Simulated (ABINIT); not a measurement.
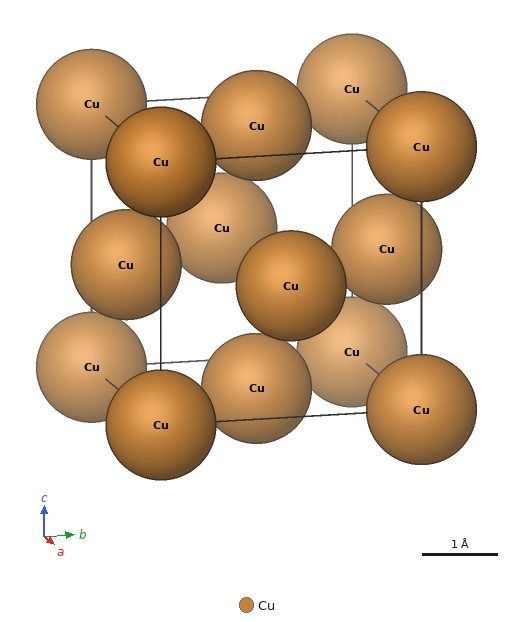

The structure (spheres-only view of the cell 4 times as large as that of the calculation, set on its symmetry axes, seen slightly off an axis).

## Cu: single-point calculation

Cu (Fm-3m, 1 atom in the cell), computed with Kohn-Sham DFT of a periodic cell, LDA, PseudoDojo NC SR LDA v0.4.1 standard, no spin polarisation (ABINIT 10.8.3).

The structure derives from an entry of the Crystallography Open Database.

The program's output
```
.Version 10.8.3 of ABINIT
 Symmetries : space group Fm -3 m (#225); Bravais cF (face-center cubic)
================================================================================
 Values of the parameters that define the memory need of the present run
     intxc =       0    ionmov =       0      iscf =       7    lmnmax =       6
     lnmax =       6     mgfft =      30  mpssoang =       3    mqgrid =    3001
     natom =       1  nloc_mem =       1    nspden =       1   nspinor =       1
    nsppol =       1      nsym =      48    n1xccc =    2501    ntypat =       1
    occopt =       3   xclevel =       1
       mpw =        1209          nfft =       27000          nkpt =          47
================================================================================
================================================================================

--------------------------------------------------------------------------------
------------- Echo of variables that govern the present computation ------------
--------------------------------------------------------------------------------
 -outvars: echo values of preprocessed input variables --------
            acell      1.0000000000E+00  1.0000000000E+00  1.0000000000E+00 Bohr
              amu      6.35460000E+01
             ecut      4.60000000E+01 Hartree
              ixc           7
         kptrlatt       10    0    0      0   10    0      0    0   10
          kptrlen      4.83050094E+01
            natom           1
            nband          14
            ngfft          30      30      30
             nkpt          47
            nstep         100
             nsym          48
           ntypat           1
           occopt           3
        prtebands           0
           prteig           0
           prtelf           1
           prtpot           1
         prtvclmb           1
           prtvha           1
            prtwf           0
            rprim      0.0000000000E+00  3.4156799703E+00  3.4156799703E+00
                       3.4156799703E+00  0.0000000000E+00  3.4156799703E+00
                       3.4156799703E+00  3.4156799703E+00  0.0000000000E+00
          spgroup         225
           tolvrs      1.00000000E-10
           tsmear      1.83747000E-03 Hartree
            typat      1
            znucl       29.00000

================================================================================

 chkinp: Checking input parameters for consistency.

================================================================================
== DATASET  1 ==================================================================

--- !DatasetInfo
iteration_state: {dtset: 1, }
dimensions: {natom: 1, nkpt: 47, mband: 14, nsppol: 1, nspinor: 1, nspden: 1, mpw: 1209, }
cutoff_energies: {ecut:  46.0, pawecutdg:  -1.0, }
electrons: {nelect:   1.90000000E+01, charge:   0.00000000E+00, occopt:   3.00000000E+00, tsmear:   1.83747000E-03, }
meta: {optdriver: 0, ionmov: 0, optcell: 0, iscf: 7, paral_kgb: 0, }
...

 Exchange-correlation functional for the present dataset will be:
  LDA: Perdew-Wang 92 LSD fit to Ceperley-Alder data - ixc=7
  J.P.Perdew and Y.Wang, PRB 45, 13244 (1992)

 Real(R)+Recip(G) space primitive vectors, cartesian coordinates (Bohr,Bohr^-1):
 R(1)=  0.0000000  3.4156800  3.4156800  G(1)= -0.1463837  0.1463837  0.1463837
 R(2)=  3.4156800  0.0000000  3.4156800  G(2)=  0.1463837 -0.1463837  0.1463837
 R(3)=  3.4156800  3.4156800  0.0000000  G(3)=  0.1463837  0.1463837 -0.1463837
 Unit cell volume ucvol=  7.9700586E+01 bohr^3
 Angles (23,13,12)=  6.00000000E+01  6.00000000E+01  6.00000000E+01 degrees

 getcut: wavevector=  0.0000  0.0000  0.0000  ngfft=  30  30  30
         ecut(hartree)=     46.000   => boxcut(ratio)=   2.03642

--- Pseudopotential description ------------------------------------------------
- pspini: atom type   1  psp file is ./Cu.upf
12 -1012 2 -1 1456                            pspcod,pspxc,lmax,lloc,mmax
     nproj     2     2     2

   4.13404248E+02                                ecore*ucvol(ha*bohr**3)
--------------------------------------------------------------------------------

================================================================================

--- !BeginCycle
iteration_state: {dtset: 1, }
solver: {iscf: 7, nstep: 100, nline: 4, wfoptalg: 0, }
tolerances: {tolvrs: 1.00E-10, }
...

     iter   Etot(hartree)      deltaE(h)  residm     vres2
 ETOT  1  -189.28774239919    -1.893E+02 2.883E-01 2.514E+02
 ETOT  2  -189.28445644490     3.286E-03 2.125E-01 5.789E+02
 ETOT  3  -189.46032722444    -1.759E-01 7.086E-03 4.329E-01
 ETOT  4  -189.46053764925    -2.104E-04 5.366E-03 7.271E-02
 ETOT  5  -189.46055324075    -1.559E-05 4.037E-04 3.865E-03
 ETOT  6  -189.46055410910    -8.683E-07 8.900E-04 8.767E-06
 ETOT  7  -189.46055411095    -1.846E-09 5.060E-05 3.120E-07
 ETOT  8  -189.46055411102    -7.284E-11 1.059E-04 2.420E-09
 ETOT  9  -189.46055411101     3.581E-12 6.216E-06 2.644E-11

 At SCF step    9       vres2   =  2.64E-11 < tolvrs=  1.00E-10 =>converged.

 Compute ELF
--------------------------------------------------------------------------------

 Compute kinetic energy density

 Compute gradient of the electron density
 Electron Localization Function (ELF) [min:0;max:1]
)     Maximum=    7.4921E-01  at reduced coord.    0.1333    0.8667    0.9000
)     Minimum=    1.9889E-02  at reduced coord.    0.0000    0.0000    0.0000
   Integrated=    2.0492E+01

--------------------------------------------------------------------------------
 End of ELF section

 Cartesian components of stress tensor (hartree/bohr^3)
  sigma(1 1)=  4.39442623E-04  sigma(3 2)=  0.00000000E+00
  sigma(2 2)=  4.39442623E-04  sigma(3 1)=  0.00000000E+00
  sigma(3 3)=  4.39442623E-04  sigma(2 1)=  0.00000000E+00

--- !ResultsGS
iteration_state: {dtset: 1, }
comment   : Summary of ground state results
lattice_vectors:
- [  0.0000000,   3.4156800,   3.4156800, ]
- [  3.4156800,   0.0000000,   3.4156800, ]
- [  3.4156800,   3.4156800,   0.0000000, ]
lattice_lengths: [   4.83050,    4.83050,    4.83050, ]
lattice_angles: [ 60.000,  60.000,  60.000, ] # degrees, (23, 13, 12)
lattice_volume:   7.9700586E+01
convergence: {deltae:  3.581E-12, res2:  2.644E-11, residm:  6.216E-06, diffor: null, }
etotal    :  -1.89460554E+02
entropy   :   0.00000000E+00
fermie    :   3.46627317E-01
cartesian_stress_tensor: # hartree/bohr^3
- [  4.39442623E-04,   0.00000000E+00,   0.00000000E+00, ]
- [  0.00000000E+00,   4.39442623E-04,   0.00000000E+00, ]
- [  0.00000000E+00,   0.00000000E+00,   4.39442623E-04, ]
pressure_GPa:  -1.2929E+01
xred      :
- [  0.0000E+00,   0.0000E+00,   0.0000E+00, Cu]
cartesian_forces: # hartree/bohr
- [ -0.00000000E+00,  -0.00000000E+00,  -0.00000000E+00, ]
force_length_stats: {min:   0.00000000E+00, max:   0.00000000E+00, mean:   0.00000000E+00, }
...

 Integrated electronic density in atomic spheres:
 ------------------------------------------------
 Atom  Sphere_radius  Integrated_density
    1        2.00000         17.35577035
================================================================================

 ----iterations are completed or convergence reached----

 Mean square residual over all n,k,spin=   95.126E-10; max=  62.157E-07
 reduced coordinates (array xred) for    1 atoms
       0.000000000000      0.000000000000      0.000000000000
 rms dE/dt=  0.0000E+00; max dE/dt=  0.0000E+00; dE/dt below (all hartree)
    1       0.000000000000      0.000000000000      0.000000000000

 cartesian coordinates (angstrom) at end:
    1      0.00000000000000     0.00000000000000     0.00000000000000

 cartesian forces (hartree/bohr) at end:
    1     -0.00000000000000    -0.00000000000000    -0.00000000000000
 frms,max,avg= 0.0000000E+00 0.0000000E+00   0.000E+00  0.000E+00  0.000E+00 h/b

 cartesian forces (eV/Angstrom) at end:
    1     -0.00000000000000    -0.00000000000000    -0.00000000000000
 frms,max,avg= 0.0000000E+00 0.0000000E+00   0.000E+00  0.000E+00  0.000E+00 e/A
 length scales=  1.000000000000  1.000000000000  1.000000000000 bohr
              =  0.529177210544  0.529177210544  0.529177210544 angstroms
 Fermi (or HOMO) energy (hartree) =   0.34663   Average Vxc (hartree)=  -0.50915
 Eigenvalues (hartree) for nkpt=  47  k points:
 kpt#   1, nband= 14, wtk=  0.00100, kpt=  0.0000  0.0000  0.0000 (reduced coord)
  -3.75737   -2.20601   -2.20601   -2.20601    0.00272    0.23926    0.23926    0.23926
   0.27098    0.27098    1.18542    1.27263    1.27263    1.27263
      occupation numbers for kpt#   1
   2.00000    2.00000    2.00000    2.00000    2.00000    2.00000    2.00000    2.00000
   2.00000    2.00000    0.00000    0.00000    0.00000    0.00000
 prteigrs : prtvol=0 or 1, do not print more k-points.

--- !EnergyTerms
iteration_state     : {dtset: 1, }
comment             : Components of total free energy in Hartree
kinetic             :  8.68136062304603E+01
hartree             :  5.62865925355522E+01
xc                  : -2.30257739579438E+01
Ewald energy        : -1.21142438924813E+02
psp_core            :  5.18696622548416E+00
local_psp           : -1.60024748416974E+02
non_local_psp       : -3.35545793335982E+01
internal            : -1.89460375641832E+02
'-kT*entropy'       : -1.78469182490286E-04
total_energy        : -1.89460554111014E+02
total_energy_eV     : -5.15548431629240E+03
band_energy         : -1.81310381135593E+01
...

 Cartesian components of stress tensor (hartree/bohr^3)
  sigma(1 1)=  4.39442623E-04  sigma(3 2)=  0.00000000E+00
  sigma(2 2)=  4.39442623E-04  sigma(3 1)=  0.00000000E+00
  sigma(3 3)=  4.39442623E-04  sigma(2 1)=  0.00000000E+00

-Cartesian components of stress tensor (GPa)         [Pressure= -1.2929E+01 GPa]
- sigma(1 1)=  1.29288483E+01  sigma(3 2)=  0.00000000E+00
- sigma(2 2)=  1.29288483E+01  sigma(3 1)=  0.00000000E+00
- sigma(3 3)=  1.29288483E+01  sigma(2 1)=  0.00000000E+00

== END DATASET(S) ==============================================================
================================================================================

 -outvars: echo values of variables after computation  --------
            acell      1.0000000000E+00  1.0000000000E+00  1.0000000000E+00 Bohr
           etotal     -1.8946055411E+02
            fcart     -0.0000000000E+00 -0.0000000000E+00 -0.0000000000E+00
            rprim      0.0000000000E+00  3.4156799703E+00  3.4156799703E+00
                       3.4156799703E+00  0.0000000000E+00  3.4156799703E+00
                       3.4156799703E+00  3.4156799703E+00  0.0000000000E+00
           strten      4.3944262276E-04  4.3944262276E-04  4.3944262276E-04
                       0.0000000000E+00  0.0000000000E+00  0.0000000000E+00
 Calculation completed.
```

This output came from the following input.

Input file
```
# Pseudopotentials
pp_dirpath "./"
pseudos "Cu.upf"

# Structure
acell 3*1.0
rprim
     0.0000000000     3.4156799703     3.4156799703
     3.4156799703     0.0000000000     3.4156799703
     3.4156799703     3.4156799703     0.0000000000
ntypat 1
znucl 29
natom 1
typat 1
xred
     0.0000000000     0.0000000000     0.0000000000

# Plane-wave basis
ecut 46.0

# k points
kptopt 1
ngkpt 10 10 10
nshiftk 1
shiftk 0.0 0.0 0.0

# Exchange and correlation
ixc 7

# Bands and occupations
nband 14
occopt 3
tsmear 0.00183747

# SCF cycle
nstep 100
tolvrs 1.0e-10

# Output
iomode 3
prtwf 0
prteig 0
prtebands 0
prtden 1
prtvha 1
prtvclmb 1
prtpot 1
prtelf 1
```

Run as:
```bash
abinit run.abi > log 2>&1
```

Results in brief

- outcome: converged
- space group (tolerance 0.01 Å): Fm-3m (225)
- electrons treated: 19
- free energy: −5155.4843 eV
- Fermi energy: 9.432 eV
- gap on the k-point mesh: none (metallic)
- pressure: −12.93 GPa
- largest force (length of the vector): under 0.001 eV/Å
- hardware: 1 thread of Arm Neoverse V1, 112 GiB of memory available, shared host
- wall time: 20 s
- peak memory: 0.07 GiB

Remarks

The cell is under a tension of 12.9 GPa at this level, so it is not at its equilibrium volume.
